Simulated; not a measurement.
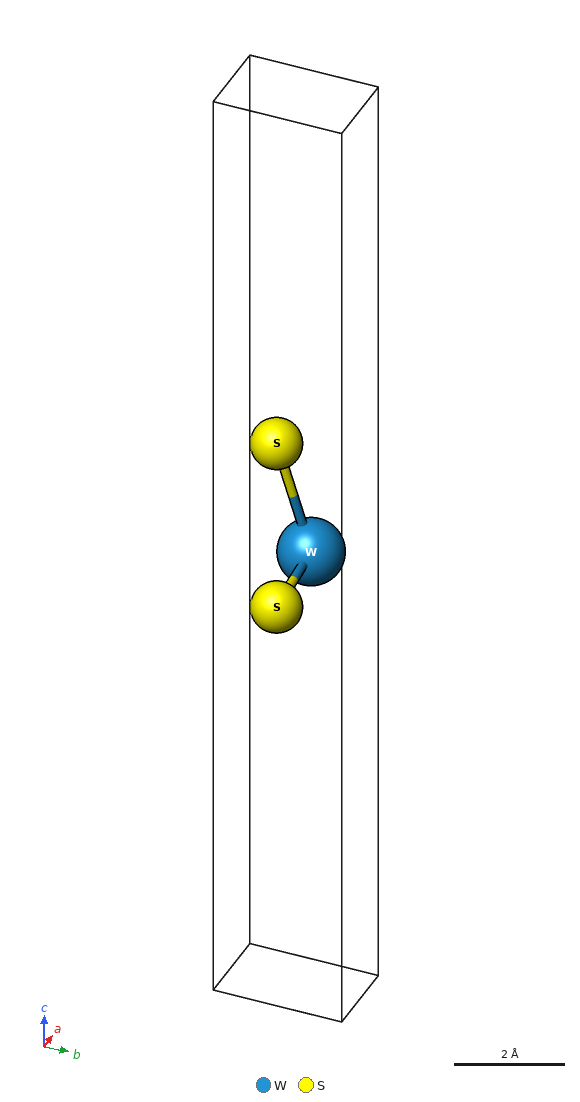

The crystal in a ball-and-stick representation, seen from a general direction. Thin lines show the simulation cell, with boundary atoms drawn in all their periodic places. Cell: a = 3.184 Å, b = 3.184 Å, c = 16.951 Å, α = 90.00°, β = 90.00°, γ = 120.00°.

The structure is one of WS$_{2}$. One cell contains 1 W, 2 S, 3 atoms in all. W is coordinated by six S in a trigonal prismatic arrangement at about 2.4 Å. Around each S lie three W in a trigonal pyramidal arrangement at about 2.4 Å. Some metal-metal contacts may not be counted. The contacts within bonding distance build WS2 layers parallel to (001).

The structure comes from a structure listed in the Materials Project. The cell was then strained or its atoms displaced on purpose. An electronic-structure calculation with the program was run on it.

At this level of theory the cell isn't at rest (forces up to 1.6 eV/Å), so its distances can differ from those at equilibrium, the more so the softer the solid.

Timing: the PBEsol single point behind this (3 atoms in its input) took 10 s on one thread of Intel Xeon 6975P-C (Granite Rapids), with a peak memory of 0.5 GiB. The host was shared with other jobs. The program was a development build.
